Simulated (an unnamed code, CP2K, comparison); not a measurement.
System: BN (hexagonal (h-BN)), space group P6_3/mmc (No. 194).

Method: density functional and related methods for the ideal system with static nuclei, beside a published experiment (unnamed code).

The measurement: X-ray diffraction, Rietveld; pristine h-BN reference, not spark plasma sintered.

Settings: LDA: 420 eV, k mesh 12×12×4, own relaxed cell; PBE+D3(BJ): 420 eV, k mesh 12×12×4, own relaxed cell; PBE: 420 eV, k mesh 12×12×4, own relaxed cell; PBE+D3(BJ), quasi-harmonic: 420 eV, k mesh 12×12×4, own relaxed cell; PBEsol: 420 eV, k mesh 12×12×4, own relaxed cell; r2SCAN: 500 eV, k mesh 12×12×4, own relaxed cell; r2SCAN+D3(BJ): 500 eV, k mesh 12×12×4, own relaxed cell; r2SCAN+rVV10: 500 eV, k mesh 12×12×4, own relaxed cell; HSE06: 420 eV, k mesh 6×6×2, own relaxed cell.

Describe the result: the lattice constant a (P6_3/mmc, standard setting) by several levels of theory beside the measured value. The cases: LDA; PBE+D3(BJ); PBE; PBE+D3(BJ), quasi-harmonic; PBEsol; r2SCAN; r2SCAN+D3(BJ); r2SCAN+rVV10; HSE06.

The measured value is 2.4999 ± 0.0002 Å. Nearest: r2SCAN+rVV10. From nearest to farthest: r2SCAN+rVV10 2.501 (under 0.05 % off); r2SCAN 2.501 (under 0.05 % off); r2SCAN+D3(BJ) 2.498 (−0.1 %); PBEsol 2.504 (+0.2 %); HSE06 2.495 (−0.2 %); PBE+D3(BJ) 2.506 (+0.3 %); LDA 2.489 (−0.4 %); PBE 2.512 (+0.5 %); PBE+D3(BJ), quasi-harmonic 2.513 (+0.5 %) (values in Å). The measurement lies within the span of the levels: LDA falls short and PBE overshoots, the usual pattern of over- and underbinding.

```json
{"source": "LDA", "lattice constant (Å)": "2.489"}
{"source": "PBE+D3(BJ)", "lattice constant (Å)": "2.506"}
{"source": "PBE", "lattice constant (Å)": "2.512"}
{"source": "PBE+D3(BJ), quasi-harmonic", "lattice constant (Å)": "2.513"}
{"source": "PBEsol", "lattice constant (Å)": "2.504"}
{"source": "r2SCAN", "lattice constant (Å)": "2.501"}
{"source": "r2SCAN+D3(BJ)", "lattice constant (Å)": "2.498"}
{"source": "r2SCAN+rVV10", "lattice constant (Å)": "2.501"}
{"source": "HSE06", "lattice constant (Å)": "2.495"}
{"source": "measured", "lattice constant (Å)": "2.500"}
```

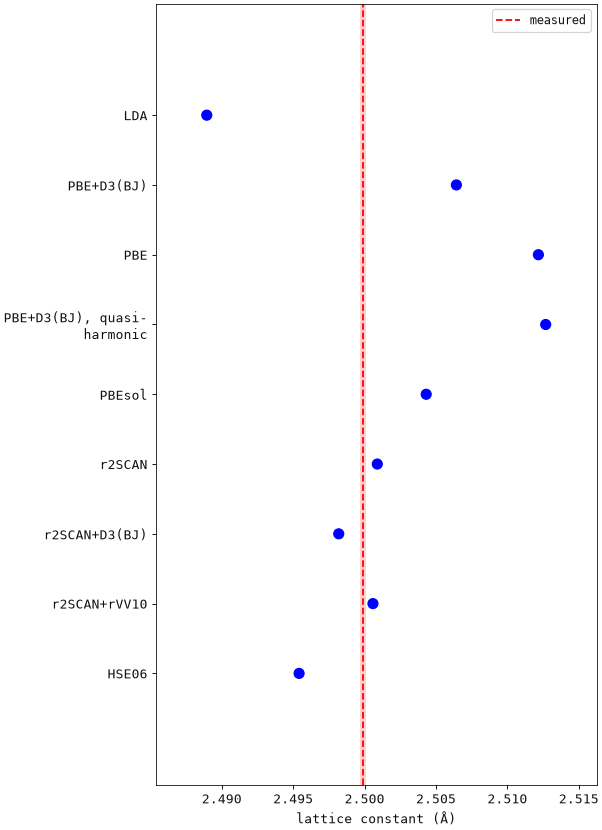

Keep in mind: about the measurement: pristine h-BN reference sample, probably the starting powder, not the sintered ceramic; about the measurement and the calculation: same lattice constant of the same phase, unstrained reference sample against a static computed cell; runs made as convergence tests (coarser mesh, lower cutoff, thinner slab) are left out here.

Notes kept with the whole set of runs made for this paper; some concern runs or levels that aren't shown here:
- Warning in the output of r2SCAN+D3(BJ) probe on 9×9×4, r2SCAN+D3(BJ) relax on 12×12×4, r2SCAN+D3(BJ) tight on 12×12×4: Warning: the engine holds no damping parameters fitted to this dispersion correction and functional, so the run takes those fitted to r2scan beside the three-body term, which d3bj leaves out (hamiltonian.dispersion, under Limitations)
- Warning in the output of PBE+D3(BJ) expansion on 12×12×4: WARN: thermal expansion: soft_interpolated_modes: the interpolated modes of cell 6 fall to -15.3 cm⁻¹: type a larger phonons.supercell or phonons.qmesh, or a denser kpoints.mp_grid in a new run
- Warning in the output of PBE+D3(BJ) expansion on 12×12×4: WARN: thermal expansion: sampled_sums: the vibrations are summed over the sampled wave vectors alone, without the long waves, so the expansion can be far off
- Warning in the output of PBE+D3(BJ) expansion on 12×12×4: WARN: thermal expansion: narrow_supercell: the supercell is narrow for a crystal that has a band gap and may be polar, so the expansion can be far off: type phonons.supercell or phonons.qmesh [4, 4, 2] or more in a new run
- Warning in the output of PBE+D3(BJ) expansion on 12×12×4: WARN: thermal expansion: phonon_interpolation_lacks_dipole_term in the phonons of 10 cells: 6, 7, 8, 9, 10, 11, 12, 13, 14, 15
- Warning in the output of PBE+D3(BJ) expansion on 12×12×4: WARN: thermal expansion: vibrations_at_or_below_zero in the phonons of 10 cells: 6, 7, 8, 9, 10, 11, 12, 13, 14, 15
- Warning in the output of PBE+D3(BJ), cutoff lowered to 240 eV probe on 9×9×4, PBE+D3(BJ), cutoff lowered to 240 eV prerelax on 9×9×4, PBE+D3(BJ), cutoff lowered to 240 eV relax on 12×12×4, PBE+D3(BJ), cutoff lowered to 240 eV tight on 12×12×4: Warning: basis.ecutwfc = 240 eV is below the records' recommended 420 eV, and the density's cutoff is lower with it unless basis.ecutrho_ratio is high enough to keep the records' density cutoff: compare with a run at a higher cutoff
- Levels with a program named in square brackets are cheap methods (force fields, semi-empirical and tight-binding models, small bases), run as shipped; force fields were fitted by their makers to measured properties of such substances, so their agreement is no prediction.
- The levels marked 'coarse k mesh' or 'cutoff lowered' are unconverged on purpose, to show what the saving costs.
- The runs used are flagged as follows: the dispersion damping is borrowed from a related functional (r2SCAN+D3(BJ) probe on 9×9×4, r2SCAN+D3(BJ) relax on 12×12×4, r2SCAN+D3(BJ) tight on 12×12×4); the settings of the expansion run are coarse (PBE+D3(BJ) expansion on 12×12×4); the cutoff lies below the one recommended for the datasets (PBE+D3(BJ), cutoff lowered to 240 eV probe on 9×9×4, PBE+D3(BJ), cutoff lowered to 240 eV prerelax on 9×9×4, PBE+D3(BJ), cutoff lowered to 240 eV relax on 12×12×4, PBE+D3(BJ), cutoff lowered to 240 eV tight on 12×12×4).
- A check of the database entry that serves as start cell says: an axis about 0.4 % short against later determinations. It is no reference to that extent; relaxed levels don't depend on it.
- Finished on this crystal but giving none of the quantities compared: G0W0 on PBE, dielectric-dependent PBE0, r2SCANh, Hartree-Fock, LC-wPBE.

Run times (wall time, on various AMD EPYC, Arm Neoverse and Intel Xeon processors, where recorded): LDA single point in the unnamed code, 0.66 s on 2 threads; r2SCAN+D3(BJ) single point in the unnamed code, 2.2 s on 2 threads; LDA cell relaxation in the unnamed code (2 runs), 4.5 to 8.2 s each on 2 threads; r2SCAN+rVV10 relaxation in the unnamed code, 10 s on 2 threads; PBE cell relaxation in the unnamed code, 23 s on one thread. Each time covers all that its run computed. Some hosts were shared, so the times are rough. The unnamed code was a development build.
